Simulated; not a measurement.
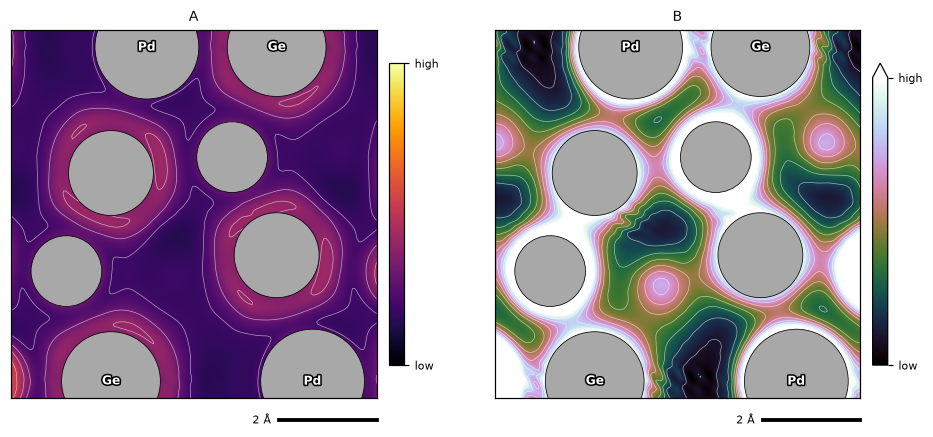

GePd$_{2}$: 2 fields on the (101) plane of the conventional cell, with unlabelled colour scales. Grey discs cover the atomic cores.

Space group P-62m; a structure taken from a database or generated by program, which may or may not match a known phase.

Theory: DFT PBE, scalar-relativistic, plane waves, PAW.

```xyz
9
Lattice="6.7746 0.0000 0.0000 -3.3873 5.8670 0.0000 0.0000 0.0000 3.4942" Properties=species:S:1:pos:R:3 pbc="T T T"
Ge    3.3873    1.9556    0.0000
Ge    0.0000    3.9113    0.0000
Ge    0.0000    0.0000    1.7471
Pd    4.1219    0.0000    1.7471
Pd    1.3264    2.2973    1.7471
Pd   -2.0609    3.5696    1.7471
Pd   -0.9111    1.5780    0.0000
Pd    2.4762    4.2889    0.0000
Pd    1.8222    0.0000    0.0000
```

Question: Match the panels to the quantities (electron localisation function and valence pseudo-density).

Answer: Panel A: electron localisation function. Panel B: valence pseudo-density. From the grid: Ge–Pd (2.65 Å): the density is about 0.34 e/Å³ at the midpoint; the ELF is about 0.30 at the midpoint; no localised pair shows between them.

Time and hardware: a run of the PBE cell relaxation behind this (9 atoms in its input) took 9.2 min of wall time on one thread of Arm Neoverse V2, with a peak memory of 0.65 GiB. Command: `dft run input.yaml --threads 1 --pin off --max-ram 2560MiB --backend cpu --events-out ev --progress --plain --runs-dir out`. The host was shared with other jobs. The program was a development build.
